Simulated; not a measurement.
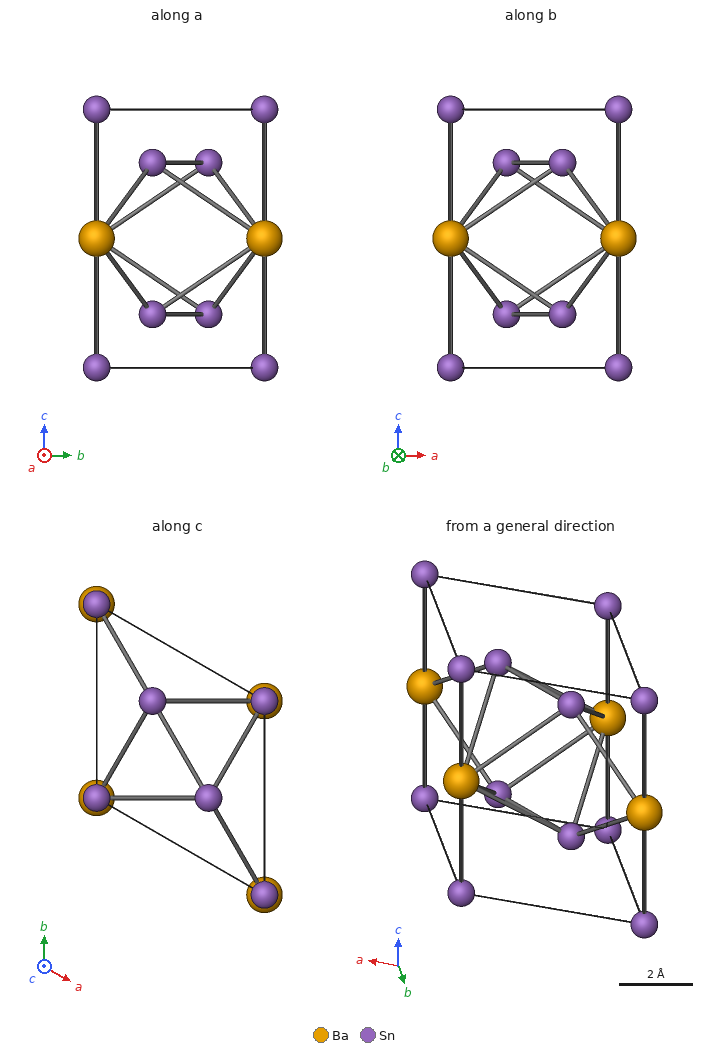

An orthographic ball-and-stick view of the structure, along the a axis, along the b axis, along the c axis and from a general direction. The frame is the conventional unit cell; atoms at its boundary are shown with their periodic copies.

Q: What is the formula unit?

A: BaSn5. The cell holds 1 Ba, 5 Sn, counting shared atoms by their share.

Q: What space-group symmetry does the structure have?

A: P6/mmm (No. 191), with Ba on 1b, Sn on 4h and Sn on 1a.

Q: Does the bonding give isolated units, chains, sheets or a framework?

A: With all bonds counted the structure is a three-dimensional framework. Leaving out the bonds to Ba, what remains is Sn layers parallel to (001).

The structure comes from a structure listed in the Materials Project. It was relaxed at fixed volume with the program, DFT r2SCAN, scalar-relativistic, plane waves, PAW.

A run of the r2SCAN fixed-volume relaxation behind this (6 atoms in its input) took 4 min (wall time) on one thread of Arm Neoverse V1. The host was shared, so the time is rough. The program was a development build.
